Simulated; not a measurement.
## InP: a failed or faulty run and its cure

System: InP (Fm-3m, 2 atoms in the cell).
Method of the first run: DFT, PBEsol, plane waves, PAW, no spin polarisation.

The structure derives from an entry of the Crystallography Open Database. Some settings of this run were made unusual or wrong on purpose. Text and figures count atoms from 1; the logs count them from 0 in places.

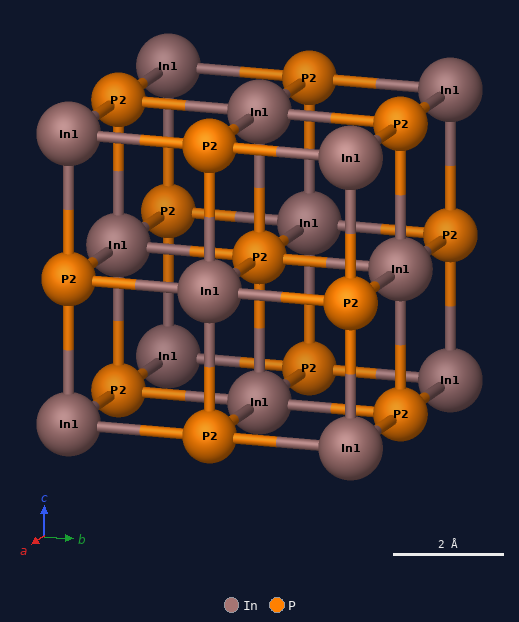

The structure (ball-and-stick view of the cell 4 times as large as that of the calculation, set on its symmetry axes, seen slightly off an axis; atoms are numbered from 1 in the order of the input). An atom can appear more than once, as a periodic image.

## Input, the first run
```yaml
crystal:
  lattice:
    - [3.8601906154, 0.0, 0.0]
    - [0.0, 5.4591339217, 0.0]
    - [1.9300953077, 2.7295669609, 1.9300953077]
  atoms:
    - { symbol: In, position: [0.0, 0.0, 0.0] }
    - { symbol: P, position: [0.0, 0.5, 0.0] }
basis:
  ecutwfc: 420
kpoints:
  mp_grid: { grid: [1, 1, 1] }
hamiltonian:
  xc: pbesol
scf:
  occupations: { method: gaussian, width: 0.1 }
  max_iter: 60
output:
  forces: true
  eigenvalues: true
  stress: true
```

Launched with:
```bash
dft run input.yaml --threads 2 --pin off --max-ram 5120MiB --backend cpu --events-out ev --progress --plain --runs-dir out
```

Hardware: 2 threads of Intel Xeon (Granite Rapids), 192 GiB of memory available, shared host.

## Output, shortened to warnings, some set-up lines, iterations and results (the first run)
```
Basis set: ecut = 420 eV, 821 PW (Γ), exchange–correlation on 54×80×54 points (8 copies of the dense FFT grid, shifted against one another)
Symmetry: 48 space group operations
k-points: 1
Initial density: superposition of atomic densities (neutral atoms: chi_scale 0, normalization atom), corrected by the library's trained network
[...]
SCF iter   1: F=—  HF=-6253.749269 eV  |F-HF|=—  |Δ(HF+E_count)|=         —  Δρ=6.41e-2  dr2=3.25e0  ethr=1.77e-3  ⟨swp⟩=5.0  Hψ=72  notcnv=0
SCF iter   2: F=—  HF=-6252.870966 eV  |F-HF|=—  |Δ(HF+E_count)|=   8.78e-1  Δρ=3.15e-2  dr2=3.95e-1  ethr=1.77e-3  ⟨swp⟩=4.0  Hψ=41  notcnv=0
SCF iter   3: F=—  HF=-6252.812913 eV  |F-HF|=—  |Δ(HF+E_count)|=   5.81e-2  Δρ=1.28e-2  dr2=4.98e-2  ethr=1.77e-3  ⟨swp⟩=4.0  Hψ=28  notcnv=0
SCF iter   4: F=—  HF=-6252.838458 eV  |F-HF|=—  |Δ(HF+E_count)|=   2.55e-2  Δρ=3.16e-3  dr2=3.35e-3  ethr=2.77e-4  ⟨swp⟩=2.0  Hψ=21  notcnv=0
SCF iter   5: F=—  HF=-6252.839300 eV  |F-HF|=—  |Δ(HF+E_count)|=   8.42e-4  Δρ=4.25e-4  dr2=8.79e-5  ethr=1.86e-5  ⟨swp⟩=3.0  Hψ=25  notcnv=0
SCF iter   6: F=—  HF=-6252.839356 eV  |F-HF|=—  |Δ(HF+E_count)|=   5.62e-5  Δρ=6.03e-5  dr2=8.03e-7  ethr=4.89e-7  ⟨swp⟩=2.0  Hψ=22  notcnv=0
SCF iter   7: F=-6252.839359 eV  HF=-6252.839359 eV  |F-HF|=5.89e-8  |Δ(HF+E_count)|=   2.94e-6  Δρ=1.23e-5  dr2=8.11e-8  ethr=5.56e-10  ⟨swp⟩=8.0  Hψ=73  notcnv=0
SCF 1 converged in 7 iterations: F = -6252.839359 eV  dr2 = 8.11e-8
SCF converged after 7 iterations
Free energy (F): -6252.839359 eV
Harris-Foulkes:  -6252.839359 eV  (|F-HF|=5.89e-8)
Internal energy: -6252.839359 eV  (E = F + TS)
E sigma→0 (E₀):  -6252.839359 eV
Fermi energy:    10.949316 eV
--- Per-component energies (eV) ---
  E_band       = 2.682374
  E_kinetic    = 335.132843
  E_local      = -1170.837208  (includes V_loc(G=0)·N_el)
  E_nonlocal   = 402.710799
  E_hartree    = 459.419615
  E_xc         = -275.461114
  E_vxc        = -162.318070  (∫ρ·V_xc dr)
  E_paw        = -4644.174168  (= ΣΔE_a)
  E_vpaw       = -320.856116  (= ΣTr[D̂ρ^β])
  E_aug_tail   = 0.000026  (compensation charges beyond the density's cutoff)
  E_ewald      = -1359.912150
  E_core_change = 0.281999  (= ΣΔE_core)
  E_smearing   = -0.000000  (= −TS)
  E_closure    = -0.000000  (closes the sum)
  Σ components = -6252.839359   (vs F -6252.839359, Δ=0.00e0)
--- Forces (eV/Å), atoms counted from 1 ---
  atom   1  In     0.00000000    -0.00000000    -0.00000000
  atom   2  P     -0.00000000     0.00000000     0.00000000
  max |Σ_I F_I| component: 4.41e-24 eV/Å
--- Stress (GPa, compression-positive) ---
       17.832564      -0.000000       0.000000
       -0.000000      17.832564      -0.000000
        0.000000      -0.000000      17.832564
  P = ⅓ Tr σ = 17.8326 GPa (178.326 kbar)
```

What went wrong, and how is the input to be mended?

Answer. A setting was made wrong on purpose: one k-point for a small cell (`kpoints.mp_grid.grid`). One point cannot sample the zone of a small cell. The program still converged; that alone doesn't make its numbers results for the intended system. The mesh needn't hold the band edges, so the true gap of this method can differ.

A run of the same system that converges differs from this input as follows (lines with − go, lines with + come):
```diff
-  mp_grid: { grid: [1, 1, 1] }
+  mp_grid: { grid: [9, 7, 18] }
-  max_iter: 60
```

## Output, shortened to warnings, some set-up lines, iterations and results (the second run)
```
Warning: crystal.symmetry: narrowed to the stabiliser of the k-point mesh — unitary ops 48 → 4; excluded 44 operations that carry a point of the 9×7×18 mesh (shift [0, 0, 0]) off the mesh (the run samples exactly the mesh kpoints.mp_grid names, as under crystal.symmetry.detect: false, and its converged state has the mesh's symmetry, not the crystal's; ε∞, the Born charges and the force constants …
Basis set: ecut = 420 eV, 821 PW (Γ), exchange–correlation on 54×80×54 points (8 copies of the dense FFT grid, shifted against one another)
Symmetry: 4 space group operations
k-points: 320 of 1134
Initial density: superposition of atomic densities (neutral atoms: chi_scale 0, normalization atom), corrected by the library's trained network
[...]
SCF iter   1: F=—  HF=-6265.524801 eV  |F-HF|=—  |Δ(HF+E_count)|=         —  Δρ=6.63e-3  dr2=2.86e-2  ethr=1.77e-3  ⟨swp⟩=5.9  Hψ=26383  notcnv=0
SCF iter   2: F=—  HF=-6265.516856 eV  |F-HF|=—  |Δ(HF+E_count)|=   7.95e-3  Δρ=3.86e-3  dr2=8.68e-3  ethr=1.59e-4  ⟨swp⟩=1.3  Hψ=6858  notcnv=0
SCF iter   3: F=—  HF=-6265.514242 eV  |F-HF|=—  |Δ(HF+E_count)|=   2.61e-3  Δρ=1.19e-3  dr2=3.56e-4  ethr=4.82e-5  ⟨swp⟩=3.0  Hψ=7499  notcnv=0
SCF iter   4: F=—  HF=-6265.514150 eV  |F-HF|=—  |Δ(HF+E_count)|=   9.20e-5  Δρ=5.03e-4  dr2=7.09e-5  ethr=1.98e-6  ⟨swp⟩=2.0  Hψ=6335  notcnv=0
SCF iter   5: F=—  HF=-6265.514160 eV  |F-HF|=—  |Δ(HF+E_count)|=   1.01e-5  Δρ=1.83e-4  dr2=1.08e-5  ethr=3.94e-7  ⟨swp⟩=2.3  Hψ=6814  notcnv=0
SCF iter   6: F=—  HF=-6265.514158 eV  |F-HF|=—  |Δ(HF+E_count)|=   2.57e-6  Δρ=3.84e-5  dr2=6.61e-7  ethr=5.98e-8  ⟨swp⟩=2.1  Hψ=6213  notcnv=0
SCF iter   7: F=-6265.514157 eV  HF=-6265.514157 eV  |F-HF|=1.03e-8  |Δ(HF+E_count)|=   1.38e-7  Δρ=5.21e-6  dr2=1.44e-8  ethr=5.56e-10  ⟨swp⟩=6.8  Hψ=21385  notcnv=0
SCF 1 converged in 7 iterations: F = -6265.514157 eV  dr2 = 1.44e-8
SCF converged after 7 iterations
Free energy (F): -6265.514157 eV
Harris-Foulkes:  -6265.514157 eV  (|F-HF|=1.03e-8)
Internal energy: -6265.509814 eV  (E = F + TS)
E sigma→0 (E₀):  -6265.511986 eV
Entropy (-TS):   -0.004343 eV (-2.172 meV/atom)
Fermi energy:    9.745022 eV
--- Per-component energies (eV) ---
  E_band       = -5.381188
  E_kinetic    = 313.220581
  E_local      = -1168.132765  (includes V_loc(G=0)·N_el)
  E_nonlocal   = 403.042257
  E_hartree    = 459.204093
  E_xc         = -274.430802
  E_vxc        = -160.602910  (∫ρ·V_xc dr)
  E_paw        = -4638.783056  (= ΣΔE_a)
  E_vpaw       = -311.321395  (= ΣTr[D̂ρ^β])
  E_aug_tail   = 0.000029  (compensation charges beyond the density's cutoff)
  E_ewald      = -1359.912150
  E_core_change = 0.281999  (= ΣΔE_core)
  E_smearing   = -0.004343  (= −TS)
  E_closure    = -0.000000  (closes the sum)
  Σ components = -6265.514157   (vs F -6265.514157, Δ=0.00e0)
--- Forces (eV/Å), atoms counted from 1 ---
  atom   1  In    -0.00000000     0.00000000     0.00000000
  atom   2  P     -0.00000000     0.00000000     0.00000000
  max |Σ_I F_I| component: 1.97e-31 eV/Å
--- Stress (GPa, compression-positive) ---
       -0.021956      -0.000000      -0.000000
       -0.000000      -0.364886       0.079535
       -0.000000       0.079535       0.164042
  P = ⅓ Tr σ = -0.0743 GPa (-0.743 kbar)
```

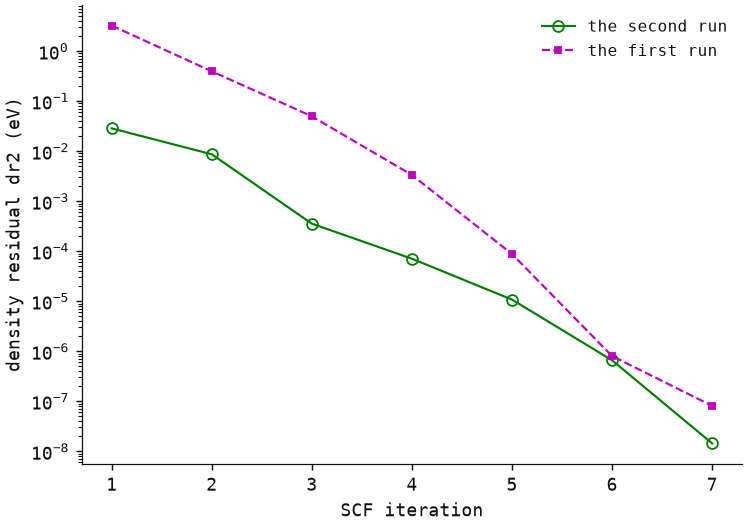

Convergence of the two runs: density residual dr2 against the SCF iteration. The second run takes 7 iterations in all, and the first run takes 7.

## The two runs side by side

| quantity | the first run | the second run |
| --- | --- | --- |
| outcome | converged | converged |
| free energy per atom (eV) | −3126.4197 | −3132.7571 |
| energy per atom, smearing taken to zero (eV) | −3126.4197 | −3132.7560 |
| gap on the mesh (eV) | 0.84 | 0.00 |
| pressure (GPa) | 17.83 | −0.07 |
| largest force (eV/Å) | 0.000 | 0.000 |
| SCF iterations | 7 | 7 |
| irreducible k-points | 1 | 320 |
| plane waves at Γ | 821 | 821 |

The free energy of the second run is 6337.4 meV per atom lower, which comes mainly from the change of mesh; a solver setting shouldn't move a converged energy. The gap of 0.84 eV on the mesh closes. Between meshes this is a matter of sampling: the true gap is no larger than the smaller value. The pressure goes from 17.83 to −0.07 GPa. The number of SCF iterations is the same. The irreducible k-points go from 1 to 320.

Notes on the second run: Warnings of the run: the k-point mesh lowers the symmetry that the run can use.

Of two timed runs behind this (inputs of 2 atoms), the shorter needed 0.3 s of wall time and the longer 2.7 s, on 2 threads of Intel Xeon 6975P-C (Granite Rapids). Of these: PBEsol single point, 2.7 s. The machines were shared with other jobs. The program was a development build.
